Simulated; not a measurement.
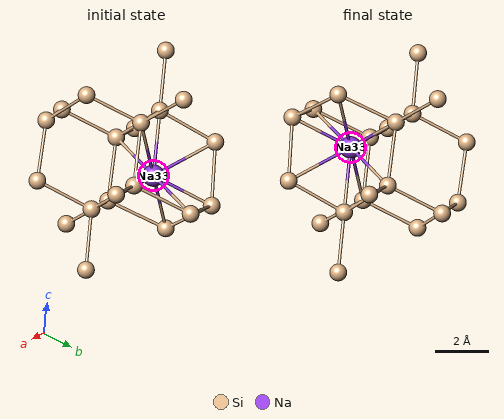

The two relaxed end points of a path for a defect cell of composition NaSi$_{32}$ (cell charge +1) (33 atoms in the cell). Style: ball-and-stick. Shown: the atoms within 4.8 Å of the middle of the path, slightly off an axis. The moving atom is ringed, with any periodic copies. Bonds to atoms that aren't drawn are left out.

Level of theory: DFT PBE, scalar-relativistic, plane waves, PAW.

Settings: plane-wave cutoff 420 eV; k-point mesh 2 × 2 × 2; Gaussian smearing 0.02 eV; 5 movable images; climbing image.

### Predict the minimum-energy path and its barrier.

The two ends have the same energy, and the highest point, image 3, lies 1.18 eV above the start. The Na atom travels furthest, 2.37 Å from end to end, along −b, on a straight line. At the highest image its nearest neighbour (Si) is 2.46 Å away, against 2.52 Å at the start, and the surrounding atoms stand up to 0.10 Å off the mean of their end positions. The band converged in 4 iterations, with a climbing image at the top.

Energies of the converged images:

```json
{"image": "0", "path (Å)": "0.00", "E (eV)": "0.000"}
{"image": "1", "path (Å)": "0.42", "E (eV)": "0.292"}
{"image": "2", "path (Å)": "0.84", "E (eV)": "0.891"}
{"image": "3", "path (Å)": "1.27", "E (eV)": "1.183"}
{"image": "4", "path (Å)": "1.69", "E (eV)": "0.890"}
{"image": "5", "path (Å)": "2.11", "E (eV)": "0.291"}
{"image": "6", "path (Å)": "2.54", "E (eV)": "0.000"}
```

The geometry at the top of the path:

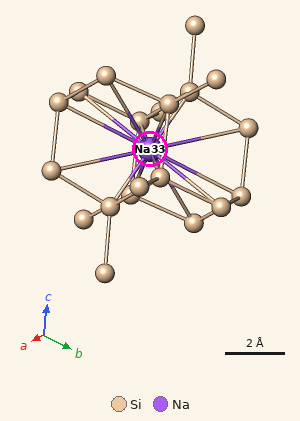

Limits of the set-up: the cell is charged, on a uniform background, and energies carry no finite-size correction.

The PBE path search behind this (33 atoms in its input) needed 2.7 min of wall time on 8 threads of AMD EPYC 7R43 (Zen 3), with a peak memory of 3.9 GiB. Command: `dft run input.yaml --threads 8 --pin off --max-ram 20480MiB --backend cpu --events-out ev --progress --plain --runs-dir out`. The host was shared with other jobs. The program was a development build.
